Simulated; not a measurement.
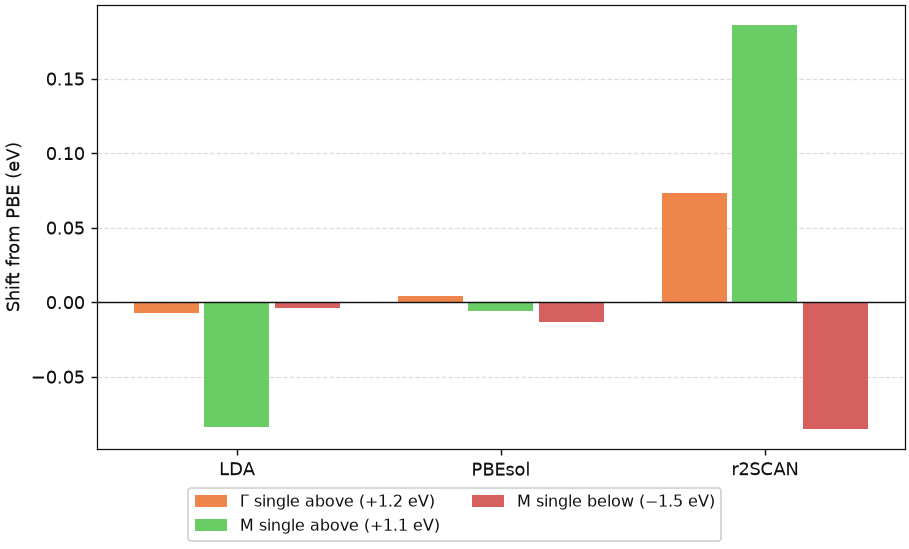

Levels near the Fermi level of NiAs-type PtSn, space group P6_3/mmc (No. 194), 4 atoms in the cell (a = 4.101 Å, c = 5.441 Å (hexagonal axes)), a metal, by four methods on one cell, as shifts from PBE. Each level is counted from the Fermi level of its run and named by k point, degeneracy (spin aside) and side; the legend gives its PBE energy. The cell is at 8 GPa in PBE.

Q: Which method departs most from PBE, and how?

A: r2SCAN: it moves Γ single above by +0.07 eV, M single above by +0.19 eV and M single below by −0.09 eV. At these levels the other methods stay within 0.08 eV of PBE.

| method | Γ single above (eV) | M single above (eV) | M single below (eV) |
| --- | --- | --- | --- |
| LDA | 1.20 | 0.98 | −1.52 |
| PBE | 1.21 | 1.06 | −1.52 |
| PBEsol | 1.21 | 1.05 | −1.53 |
| r2SCAN | 1.28 | 1.25 | −1.60 |

Settings. LDA: all-electron LAPW, 8×8×5 k mesh, Fermi-Dirac smearing of 0.05 eV. PBE: all-electron LAPW, 8×8×5 k mesh, Fermi-Dirac smearing of 0.05 eV. PBEsol: all-electron LAPW, 8×8×5 k mesh, Fermi-Dirac smearing of 0.05 eV. r2SCAN: all-electron LAPW, 8×8×5 k mesh, Fermi-Dirac smearing of 0.05 eV. No run carries moments or holds spin-orbit coupling.

Spin-orbit coupling is left out, which matters for Pt and Sn. The Fermi levels are those of this mesh and smearing.

Wall time of the runs with 4 atoms in the input: LDA single point, 13 s; PBEsol single point, 14 s; r2SCAN single point, 15 s; PBE single point, 31 s. They ran on 2 threads of Arm Neoverse V1 or Intel Xeon 6975P-C (Granite Rapids). This isn't a like-for-like benchmark. The hosts were shared with other jobs. The program was a development build.
